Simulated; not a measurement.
System: BaCr₂As₂.

```
CELL_PARAMETERS angstrom
4.15756 0.00000 0.00000
0.00000 4.15756 0.00000
0.00000 0.00000 13.07943
ATOMIC_POSITIONS crystal
Ba 0.00000 0.00000 0.00000
Ba 0.50000 0.50000 0.50000
As 0.50000 0.50000 0.14821
As 0.00000 0.00000 0.64821
As 0.00000 0.00000 0.35179
As 0.50000 0.50000 0.85179
Cr 0.50000 0.00000 0.25000
Cr 0.00000 0.50000 0.75000
Cr 0.00000 0.50000 0.25000
Cr 0.50000 0.00000 0.75000
```

Space group I4/mmm; a structure from a database of computed crystals, not necessarily the ambient phase; the SCF solution may not be the lowest one; the program warned that another magnetic order may lie lower; spin-polarised.

Level of theory: Kohn-Sham DFT of a periodic cell, PBE, built-in PAW.

**What will maps of the valence pseudo-density, electron localisation function and spin density show?**

Cr–As (2.47 Å): the density is about 0.43 e/Å³ at the midpoint; the ELF is about 0.45 at the midpoint.
The spin density sits on Cr: +2.2 μB (×4) in one cell of 10 atoms, with smaller moments on As (up to −0.08 μB): parallel moments (a ferromagnetic arrangement) in this solution. The cell of the calculation (5 atoms) carries 4.9 μB of net spin moment.

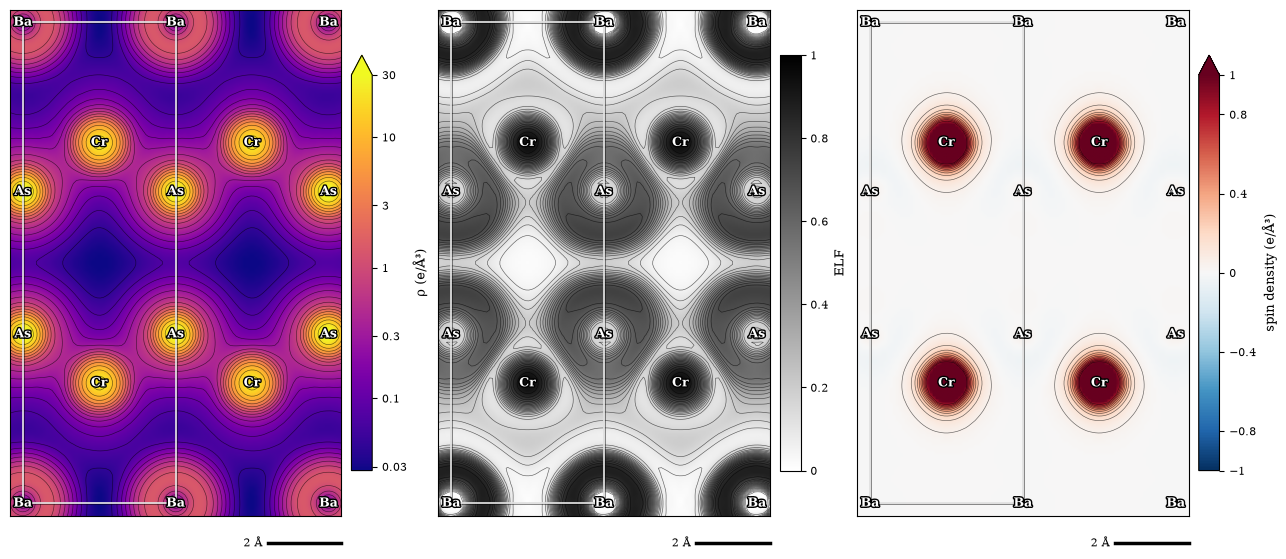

Computed valence pseudo-density, electron localisation function and spin density on the (100) plane of the conventional cell, in this order. 

Cost: the PBE single point behind this (5 atoms in its input) took 43 s of wall time on 2 threads of Arm Neoverse V2, with a peak memory of 0.82 GiB. The command was `dft run input.yaml --threads 2 --pin off --max-ram 5120MiB --backend cpu --events-out ev --progress --plain --runs-dir out`. The host was shared with other jobs. The program was a development build.
